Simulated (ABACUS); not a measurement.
**Geometry relaxation of Ni (part 2 of 2)**

Continued. System: Ni (Fm-3m, 1 atom in the cell). Method: Kohn-Sham DFT of a periodic cell, SCAN, SG15 ONCV 1.2 PBE, spin-polarised (ABACUS 3.10.1); cutoff 1537.44 eV, 8×8×8 k-mesh, fermi-dirac of 0.05 eV, collinear spins. The structure derives from a Materials Project entry.

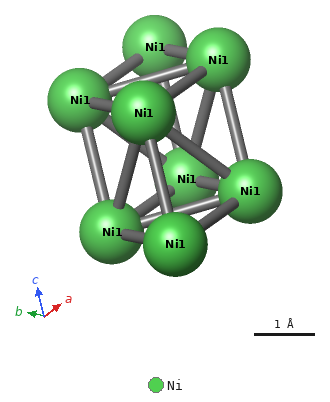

The geometry at step 1 of the log (ball-and-stick view of the cell of the calculation, seen at an oblique angle; atoms are numbered from 1 in the order of the input).

**Log, continued**
```
 Density error is 2.48938341409e-06
                          Error Threshold = 7.59484620192e-08
----------------------------------------------------------
     Energy           Rydberg                 eV
----------------------------------------------------------
 E_KohnSham     -308.2100163293      -4193.4124027515
 E_Harris       -308.2099568702      -4193.4115937684
 E_Fermi        1.5314311464         20.8361896855
----------------------------------------------------------

 PW ALGORITHM --------------- ION=   1  ELEC=   9--------------------------------
          total magnetism (Bohr mag/cell) = 0.699223753235
       absolute magnetism (Bohr mag/cell) = 0.923012346663
                        nelec for spin up = 9.34961187662
                      nelec for spin down = 8.65038812338

 Density error is 6.04156709863e-07
                          Error Threshold = 1.38299078561e-08
----------------------------------------------------------
     Energy           Rydberg                 eV
----------------------------------------------------------
 E_KohnSham     -308.2100409984      -4193.4127383923
 E_Harris       -308.2132975399      -4193.4570459122
 E_Fermi        1.5316722218         20.8394696844
----------------------------------------------------------

 PW ALGORITHM --------------- ION=   1  ELEC=  10--------------------------------
          total magnetism (Bohr mag/cell) = 0.699227302664
       absolute magnetism (Bohr mag/cell) = 0.922931940854
                        nelec for spin up = 9.34961365133
                      nelec for spin down = 8.65038634867

 Density error is 5.81668919862e-08
                          Error Threshold = 3.35642616591e-09
----------------------------------------------------------
     Energy           Rydberg                 eV
----------------------------------------------------------
 E_KohnSham     -308.2100425607      -4193.4127596479
 E_Harris       -308.2117600355      -4193.4361270912
 E_Fermi        1.5318643693         20.8420839851
----------------------------------------------------------

 PW ALGORITHM --------------- ION=   1  ELEC=  11--------------------------------
          total magnetism (Bohr mag/cell) = 0.699227163193
       absolute magnetism (Bohr mag/cell) = 0.92279530834
                        nelec for spin up = 9.3496135816
                      nelec for spin down = 8.6503864184

 Density error is 5.34449791258e-09
                          Error Threshold = 3.23149399923e-10
----------------------------------------------------------
     Energy           Rydberg                 eV
----------------------------------------------------------
 E_KohnSham     -308.2100428737      -4193.4127639067
 E_KS(sigma->0) -308.2096040889      -4193.4067939333
 E_Harris       -308.2104515112      -4193.4183237055
 E_band         -19.5637691346       -266.1787345871
 E_one_elec     -125.7727694481      -1711.2263177351
 E_Hartree      73.9619341337        1006.3037393183
 E_xc           -30.1947988740       -410.8213146499
 E_Ewald        -226.2035311157      -3077.6569308932
 E_entropy(-TS) -0.0008775696        -0.0119399469
 E_descf        0.0000000000         0.0000000000
 E_exx          0.0000000000         0.0000000000
 E_Fermi        1.5318527728         20.8419262070
----------------------------------------------------------

 charge density convergence is achieved
 final etot is -4193.4127639 eV
 EFERMI = 20.841926207 eV

 STATE ENERGY(eV) AND OCCUPATIONS    NSPIN == 2
SPIN UP :
[... levels at 16 further k points ...]

------------------------------------------------------------------------------------------
 TOTAL-FORCE (eV/Angstrom)
------------------------------------------------------------------------------------------
                       Ni1         0.0000000000         0.0000000000         0.0000000000
------------------------------------------------------------------------------------------

----------------------------------------------------------------
 TOTAL-STRESS (KBAR)
----------------------------------------------------------------
       -25.5560354796         0.0000000000         0.0000000000
         0.0000000000       -25.5560354796        -0.0000000000
         0.0000000000         0.0000000000       -25.5560354796
----------------------------------------------------------------
 TOTAL-PRESSURE: -25.556035 KBAR

 Largest gradient in force is 0.000000 eV/A.
 Threshold is 0.010000 eV/A.

 Largest gradient in stress is 25.556035 kbar.
 Threshold is 0.200000 kbar.

 Relaxation is not converged yet!
DIRECT COORDINATES
    atom                   x                   y                   z     mag                  vx                  vy                  vz
taud_Ni1            0.0000000000        0.0000000000        0.0000000000  1.0000        0.0000000000        0.0000000000        0.0000000000

                          Volume (Bohr^3) = 69.041079
                             Volume (A^3) = 10.230820

 Lattice vectors: (Cartesian coordinate: in unit of a_0)
            +0.000000           +1.723033           +1.723033
            +1.723033           -0.000000           +1.723033
            +1.723033           +1.723033           +0.000000
 Reciprocal vectors: (Cartesian coordinate: in unit of 2 pi/a_0)
            -0.290186           +0.290186           +0.290186
            +0.290186           -0.290186           +0.290186
            +0.290186           +0.290186           -0.290186

 -------------------------------------------
 STEP OF RELAXATION : 2
 -------------------------------------------

[... set-up of the moved cell ...]

 PW ALGORITHM --------------- ION=   2  ELEC=   1--------------------------------
 Notice: Threshold on eigenvalues was too large.
 hsover_error=0.180000 > DRHO=0.000161
 Origin diag ethr = 0.010000
 New diag ethr = 0.000001
          total magnetism (Bohr mag/cell) = 0.699239
       absolute magnetism (Bohr mag/cell) = 0.911951
                        nelec for spin up = 9.349619
                      nelec for spin down = 8.650381

 Density error is 0.000323608934
                          Error Threshold = 0.000000895278
----------------------------------------------------------
     Energy           Rydberg                 eV
----------------------------------------------------------
 E_KohnSham     -308.2082724777      -4193.3886764326
 E_Harris       -308.3495960386      -4195.3114821231
 E_Fermi        1.5819816538         21.5239646232
----------------------------------------------------------

[... 7 further cycles ...]
 PW ALGORITHM --------------- ION=   2  ELEC=   9--------------------------------
          total magnetism (Bohr mag/cell) = 0.699218425821
       absolute magnetism (Bohr mag/cell) = 0.913154787721
                        nelec for spin up = 9.349609212911
                      nelec for spin down = 8.650390787089

 Density error is 0.000000005243
                          Error Threshold = 0.000000000487
----------------------------------------------------------
     Energy           Rydberg                 eV
----------------------------------------------------------
 E_KohnSham     -308.2100286707      -4193.4125706650
 E_KS(sigma->0) -308.2095999724      -4193.4067379257
 E_Harris       -308.2094992531      -4193.4053675689
 E_band         -18.7871589312       -255.6124106954
 E_one_elec     -122.7248683468      -1669.7574958169
 E_Hartree      72.8408730078        991.0509202004
 E_xc           -30.2128436336       -411.0668262002
 E_Ewald        -228.1123323015      -3103.6275033698
 E_entropy(-TS) -0.0008573965        -0.0116654785
 E_descf        0.0000000000         0.0000000000
 E_exx          0.0000000000         0.0000000000
 E_Fermi        1.5788824019         21.4817971379
----------------------------------------------------------

 charge density convergence is achieved
 final etot is -4193.41257066496 eV
 EFERMI = 21.48179713789 eV

 STATE ENERGY(eV) AND OCCUPATIONS    NSPIN == 2
SPIN UP :
[... levels at 16 further k points ...]

------------------------------------------------------------------------------------------
 TOTAL-FORCE (eV/Angstrom)
------------------------------------------------------------------------------------------
                       Ni1         0.0000000000         0.0000000000         0.0000000000
------------------------------------------------------------------------------------------

----------------------------------------------------------------
 TOTAL-STRESS (KBAR)
----------------------------------------------------------------
        29.2426384536        -0.0000000000        -0.0000000000
        -0.0000000000        29.2426384536         0.0000000000
         0.0000000000        -0.0000000000        29.2426384536
----------------------------------------------------------------
 TOTAL-PRESSURE: 29.242638 KBAR

 Largest gradient in force is 0.000000 eV/A.
 Threshold is 0.010000 eV/A.

 Largest gradient in stress is 29.242638 kbar.
 Threshold is 0.200000 kbar.

 Relaxation is not converged yet!
DIRECT COORDINATES
    atom                   x                   y                   z     mag                  vx                  vy                  vz
taud_Ni1            0.0000000000        0.0000000000        0.0000000000  1.0000        0.0000000000        0.0000000000        0.0000000000

                          Volume (Bohr^3) = 69.952061
                             Volume (A^3) = 10.365814

 Lattice vectors: (Cartesian coordinate: in unit of a_0)
            -0.000000           +1.730579           +1.730579
            +1.730579           -0.000000           +1.730579
            +1.730579           +1.730579           -0.000000
 Reciprocal vectors: (Cartesian coordinate: in unit of 2 pi/a_0)
            -0.288921           +0.288921           +0.288921
            +0.288921           -0.288921           +0.288921
            +0.288921           +0.288921           -0.288921

 -------------------------------------------
 STEP OF RELAXATION : 3
 -------------------------------------------

[... set-up of the moved cell ...]

 PW ALGORITHM --------------- ION=   3  ELEC=   1--------------------------------
 Notice: Threshold on eigenvalues was too large.
 hsover_error=0.180000 > DRHO=0.000245
 Origin diag ethr = 0.010000
 New diag ethr = 0.000001
          total magnetism (Bohr mag/cell) = 0.699193
       absolute magnetism (Bohr mag/cell) = 0.913502
                        nelec for spin up = 9.349596
                      nelec for spin down = 8.650404

 Density error is 0.000335147496
                          Error Threshold = 0.000001362045
----------------------------------------------------------
     Energy           Rydberg                 eV
----------------------------------------------------------
 E_KohnSham     -308.2095212440      -4193.4056667701
 E_Harris       -308.0105356682      -4190.6983291196
 E_Fermi        1.5504189856         21.0945324916
----------------------------------------------------------

[... 5 further cycles ...]
 PW ALGORITHM --------------- ION=   3  ELEC=   7--------------------------------
          total magnetism (Bohr mag/cell) = 0.699222355085
       absolute magnetism (Bohr mag/cell) = 0.918164073218
                        nelec for spin up = 9.349611177543
                      nelec for spin down = 8.650388822457

 Density error is 0.000000006104
                          Error Threshold = 0.000000000737
----------------------------------------------------------
     Energy           Rydberg                 eV
----------------------------------------------------------
 E_KohnSham     -308.2101185767      -4193.4137938989
 E_KS(sigma->0) -308.2096851527      -4193.4078968633
 E_Harris       -308.2113820853      -4193.4309848149
 E_band         -19.1924859041       -261.1271670807
 E_one_elec     -124.3119015444      -1691.3501902183
 E_Hartree      73.4238323032        998.9824883202
 E_xc           -30.2034116346       -410.9384972698
 E_Ewald        -227.1177708531      -3090.0958006599
 E_entropy(-TS) -0.0008668479        -0.0117940711
 E_descf        0.0000000000         0.0000000000
 E_exx          0.0000000000         0.0000000000
 E_Fermi        1.5543230814         21.1476504393
----------------------------------------------------------

 charge density convergence is achieved
 final etot is -4193.41379389889 eV
 EFERMI = 21.14765043930 eV

 STATE ENERGY(eV) AND OCCUPATIONS    NSPIN == 2
SPIN UP :
 1/8 kpoint (Cartesian) = 0.00000 0.00000 0.00000 (1459 pws)
       1     -86.293471       0.001953
       2     -45.779397       0.001953
       3     -45.779397       0.001953
       4     -45.779397       0.001953
       5      11.441828       0.001953
       6      17.857026       0.001953
       7      17.857026       0.001953
       8      17.857026       0.001953
       9      19.321281       0.001953
      10      19.321281       0.001953
      11      46.109408       0.000000
      12      50.772794       0.000000
      13      50.772794       0.000000
      14      50.772794       0.000000

 2/8 kpoint (Cartesian) = 0.03612 0.03612 0.03612 (1429 pws)
       1     -86.287200       0.015625
       2     -45.817879       0.015625
       3     -45.784867       0.015625
       4     -45.784867       0.015625
       5      12.088251       0.015625
       6      17.708100       0.015625
       7      17.988979       0.015625
       8      17.988979       0.015625
       9      19.272756       0.015625
      10      19.272756       0.015625
      11      43.190655       0.000000
      12      47.404500       0.000000
      13      49.526326       0.000000
      14      49.526326       0.000000

 3/8 kpoint (Cartesian) = 0.07223 0.07223 0.07223 (1423 pws)
       1     -86.272053       0.015625
       2     -45.910308       0.015625
       3     -45.798056       0.015625
       4     -45.798056       0.015625
       5      13.791466       0.015625
       6      17.573072       0.015625
       7      18.145059       0.015625
       8      18.145059       0.015625
       9      19.347483       0.015625
      10      19.347483       0.015625
      11      36.506173       0.000000
      12      46.283692       0.000000
      13      48.340617       0.000000
      14      48.340617       0.000000

 4/8 kpoint (Cartesian) = 0.10835 0.10835 0.10835 (1429 pws)
       1     -86.256883       0.015625
       2     -46.002080       0.015625
       3     -45.811218       0.015625
       4     -45.811218       0.015625
       5      15.210398       0.015625
       6      18.055238       0.015625
       7      18.055238       0.015625
       8      18.783833       0.015625
       9      19.713407       0.015625
      10      19.713407       0.015625
      11      30.459135       0.000000
      12      45.086332       0.000000
      13      47.860589       0.000000
      14      47.860589       0.000000

 5/8 kpoint (Cartesian) = 0.14446 0.14446 0.14446 (1458 pws)
       1     -86.250592       0.007812
       2     -46.039904       0.007812
       3     -45.816663       0.007812
       4     -45.816663       0.007812
       5      15.426557       0.007812
       6      17.978253       0.007812
       7      17.978253       0.007812
       8      19.919375       0.007812
       9      19.919375       0.007812
      10      20.722800       0.007811
      11      27.128183       0.000000
      12      44.575258       0.000000
      13      47.852711       0.000000
      14      47.852711       0.000000

 6/8 kpoint (Cartesian) = 0.00000 0.00000 0.07223 (1427 pws)
       1     -86.285117       0.011719
       2     -45.816716       0.011719
       3     -45.793619       0.011719
       4     -45.793619       0.011719
       5      12.300834       0.011719
       6      17.557412       0.011719
       7      18.100613       0.011719
       8      18.100613       0.011719
       9      19.053417       0.011719
      10      19.431187       0.011719
      11      44.694278       0.000000
      12      46.509803       0.000000
      13      46.509803       0.000000
      14      47.572816       0.000000

[... levels at 10 further k points ...]

------------------------------------------------------------------------------------------
 TOTAL-FORCE (eV/Angstrom)
------------------------------------------------------------------------------------------
                       Ni1         0.0000000000         0.0000000000         0.0000000000
------------------------------------------------------------------------------------------

----------------------------------------------------------------
 TOTAL-STRESS (KBAR)
----------------------------------------------------------------
         0.0496638581         0.0000000000         0.0000000000
         0.0000000000         0.0496638581        -0.0000000000
        -0.0000000000         0.0000000000         0.0496638581
----------------------------------------------------------------
 TOTAL-PRESSURE: 0.049664 KBAR

 Largest gradient in force is 0.000000 eV/A.
 Threshold is 0.010000 eV/A.

 Largest gradient in stress is 0.049664 kbar.
 Threshold is 0.200000 kbar.

 Relaxation is converged!

 --------------------------------------------
 !FINAL_ETOT_IS -4193.4137938988915266 eV
 --------------------------------------------
```

**Trajectory as extended XYZ (Å, eV, eV/Å), 3 frames, from step=0 to step=2**
```
1
Lattice="0.0000 1.7376 1.7376 1.7376 0.0000 1.7376 1.7376 1.7376 0.0000" Properties=species:S:1:pos:R:3:forces:R:3 step=0 energy=-4193.41276 pressure_GPa=-2.56
Ni    0.0000    0.0000    0.0000    0.0000   0.0000   0.0000
1
Lattice="0.0000 1.7230 1.7230 1.7230 -0.0000 1.7230 1.7230 1.7230 0.0000" Properties=species:S:1:pos:R:3:forces:R:3 step=1 energy=-4193.41257 pressure_GPa=2.92
Ni    0.0000    0.0000    0.0000    0.0000   0.0000   0.0000
1
Lattice="-0.0000 1.7306 1.7306 1.7306 -0.0000 1.7306 1.7306 1.7306 -0.0000" Properties=species:S:1:pos:R:3:forces:R:3 step=2 energy=-4193.41379 pressure_GPa=0.00
Ni    0.0000    0.0000    0.0000    0.0000   0.0000   0.0000
```

The run was set up as follows.

**The input**
```
INPUT_PARAMETERS
suffix              Ni
calculation         cell-relax
basis_type          pw
pseudo_dir          ./
symmetry            1
dft_functional      scan
ecutwfc             113
pseudo_rcut         10
nspin               2
nbands              14
ks_solver           dav
smearing_method     fd
smearing_sigma      0.00367493
scf_thr             1e-08
scf_nmax            100
mixing_type         broyden
mixing_beta         0.4
cal_force           1
cal_stress          1
mixing_tau          1
relax_nmax          60
force_thr_ev        0.01
relax_method        cg
out_stru            1
stress_thr          0.2
kpar                4
```

**File STRU**
```
ATOMIC_SPECIES
Ni 58.6934 Ni_ONCV_PBE-1.2.upf

LATTICE_CONSTANT
1.8897261246

LATTICE_VECTORS
0.0000000000 1.7375729330 1.7375729330
1.7375729330 0.0000000000 1.7375729330
1.7375729330 1.7375729330 0.0000000000

ATOMIC_POSITIONS
Direct

Ni
0.0
1
0.0000000000 0.0000000000 0.0000000000 1 1 1 mag 1
```

**File KPT**
```
K_POINTS
0
Gamma
8 8 8 0 0 0
```

Launch command:
```bash
OMP_NUM_THREADS=1 mpirun -np 4 abacus > log
```

**Results in brief**

| quantity | value |
| --- | --- |
| outcome | converged |
| space group (tolerance 0.01 Å) | Fm-3m (225) |
| electrons treated | 18 |
| free energy | −4193.4138 eV |
| Fermi energy | 21.148 eV |
| gap on the k-point mesh | none (metallic) |
| net moment of the cell | 0.70 μB |
| integrated absolute moment | 0.92 μB |
| pressure | 0.00 GPa |
| final volume | 10.37 Å³ |
| largest force (length of the vector) at the end | under 0.001 eV/Å |
| final cell | a = 2.447 Å, b = 2.447 Å, c = 2.447 Å, α = 60.00°, β = 60.00°, γ = 60.00° |
| hardware | 4 threads of Intel Xeon (Sapphire Rapids), 16 GiB of memory available, shared host |
